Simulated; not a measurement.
System: KMnF₃, space group Pm-3m (No. 221).

Starting cell:
```yaml
crystal:
  lattice:
    - [4.18690, 0.00000, 0.00000]
    - [0.00000, 4.18690, 0.00000]
    - [0.00000, 0.00000, 4.18690]
  atoms:
    - { symbol: K, position: [0.50000, 0.50000, 0.50000] }
    - { symbol: Mn, position: [0.00000, 0.00000, 0.00000] }
    - { symbol: F, position: [0.50000, 0.00000, 0.00000] }
    - { symbol: F, position: [0.00000, 0.50000, 0.00000] }
    - { symbol: F, position: [0.00000, 0.00000, 0.50000] }
```

How it was computed, with an electronic-structure code: several magnetic starts of one crystal ranked at fixed atoms, signs over the magnetic atoms (u up, d down), a propagation vector with a half doubling the cell with reversed moments; plane-wave DFT of a periodic cell, U on orthogonalised atomic d orbitals. Level: PBE. Hubbard U_eff: Mn 7 eV.

- cell charge: 0 e
- exact exchange fraction: 0
- potentials: PAW default
- wave cutoff: 420 eV
- k mesh: 8x8x8
- k shift: none
- occupation rule: Gaussian
- occupation width: 0.05 eV

The k mesh is that of the cell as given; doubled cells use half as many points along the doubled vectors; key: 1 = ferromagnetic; 2 = antiferromagnetic doubled q=(1/2 1/2 1/2).

Predict the energy above the lowest of each magnetic start.

Among these starts the lowest is no. 2; no. 1 is 2.783 meV/atom higher.

```
magnetic start  energy above the lowest (meV/atom)  largest site moment (μB)        final order
         no. 1                               2.783                     4.245      ferromagnetic
         no. 2                               0.000                     4.232  antiferromagnetic
```

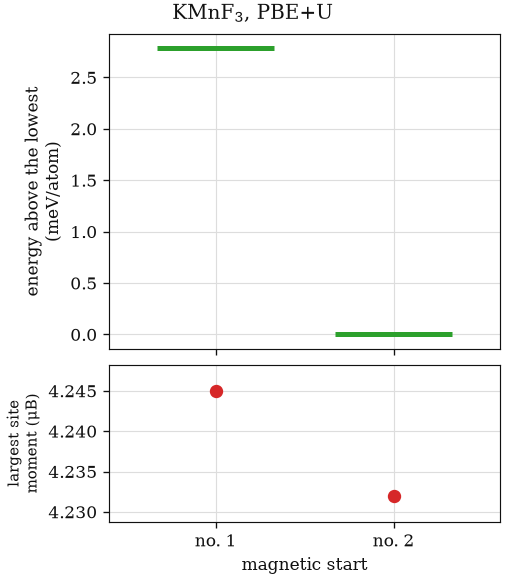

Limits of the calculation: the state may not be the lowest.

Of two timed runs behind this (PBE+U single point; inputs of 5 to 10 atoms), the shorter took 15 s of wall time and the longer 20 s, on one thread of Arm Neoverse V2. Launch command: `dft run input.yaml --threads 1 --pin off --max-ram 2560MiB --backend cpu --events-out ev --progress --plain --runs-dir out`. The hosts were shared, so the times are rough. The program was a development build.
